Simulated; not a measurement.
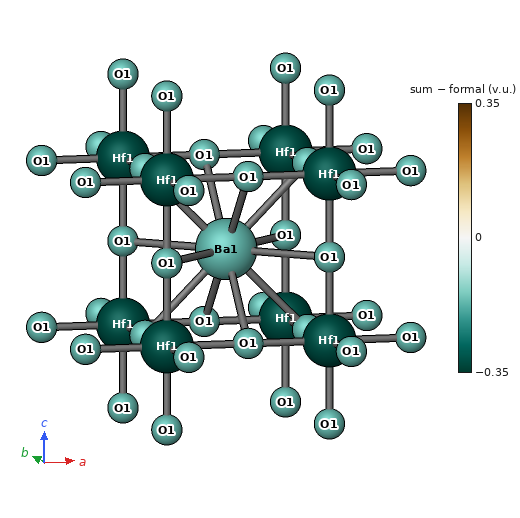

Atoms of BaHfO₃ in space group Pm-3m coloured by their computed bond-valence sum less the size of their formal valence (view slightly off an axis).

Bond valence s = exp((R0 − d)/b), R0 fitted to published crystal structures with b = 0.37 Å, summed over all anions within 5 Å; R0 in Å: Ba2+–O 2.279; Hf4+–O 1.921.

The cell is taken from coordinates from a relaxation with DFT PBE, scalar-relativistic, plane waves, PAW.

```
CELL_PARAMETERS angstrom
4.20609 0.00000 0.00000
0.00000 4.20609 0.00000
0.00000 0.00000 4.20609
ATOMIC_POSITIONS crystal
Ba 0.50000 0.50000 0.50000
Hf 0.00000 0.00000 0.00000
O 0.00000 0.50000 0.00000
O 0.50000 0.00000 0.00000
O 0.00000 0.00000 0.50000
```

Site labels: Ba1 at 0.500, 0.500, 0.500; Hf1 at 0.000, 0.000, 0.000; O1 at 0.000, 0.500, 0.000.

Question: Which site departs most from its formal valence?

Answer: Hf1, whose sum is 3.68 against 4: by this sum it is underbonded.

Question: Give the sums of all sites.

Answer:
```csv
site,"x, y, z",formal valence,bond-valence sum,difference
Ba1,"0.500, 0.500, 0.500",+2,1.83,-0.17
Hf1,"0.000, 0.000, 0.000",+4,3.68,-0.32
O1,"0.000, 0.500, 0.000",−2,1.84,-0.16
```

Question: Is the structure strained by this measure?

Answer: The global instability index (root mean square of the differences over all atoms) is 0.20 v.u.: above 0.2, which by the usual rule of thumb marks a strained structure, or a parameter that doesn't suit the bond. Cells relaxed with PBE tend to have slightly long bonds, which would lower such sums; a cell held at other lengths needn't follow.

The PBE cell relaxation behind this (5 atoms in its input) took 24 s of wall time on 4 threads of Arm Neoverse V1, with a peak memory of 0.44 GiB. The command was `dft run input.yaml --threads 4 --pin off --max-ram 9216MiB --backend cpu --events-out ev --progress --plain --runs-dir out`. The host was shared, and the program was a development build.
